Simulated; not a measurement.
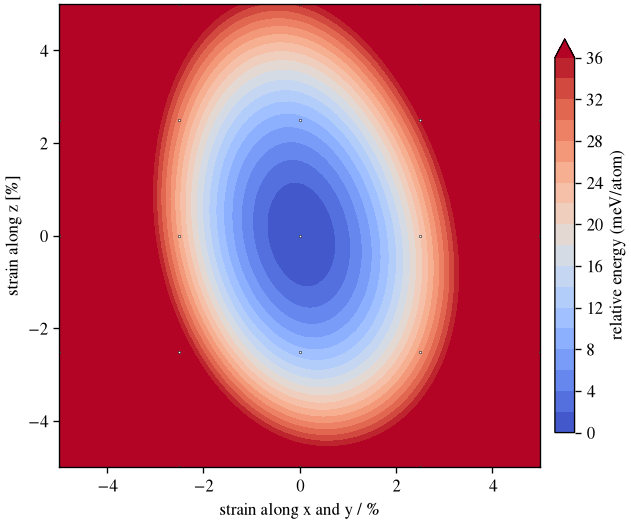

AlGaN₂ (P3m1, No. 156; 4 atoms in the cell). The cell is strained homogeneously, by one strain along x and y and another along z, with fractional coordinates fixed (x along [1 0 0], z along [0 0 1] of the conventional cell). Coordinates scanned: (1) strain along x and y; (2) strain along z. The grid has 5 × 5 points. Energies: meV/atom, counted from the lowest grid point. Level of theory: DFT LDA, scalar-relativistic, plane waves, PAW. Settings: cutoff 420 eV, k-mesh 12×12×6 in the order of the run's cell vectors, gaussian smearing 0.05 eV, no spin polarisation.

In the figure: filled contours, dots at the grid points, one colour for all values above the top of the scale. Between grid points the surface is interpolated.

Estimate the clamped-ion elastic constants that this map fixes.

With the cell volume of 42.6 Å³, the curvatures of the interpolated surface at its minimum give C₁₁ + C₂₂ + 2C₁₂ ≈ 1100 GPa, C₃₃ ≈ 470 GPa and C₁₃ + C₂₃ ≈ 133 GPa (clamped ions, Cartesian axes of the cell). A stretch of 1 % along z with free sides (kept equal in x and y) would change the in-plane lengths by about −0.12 %.
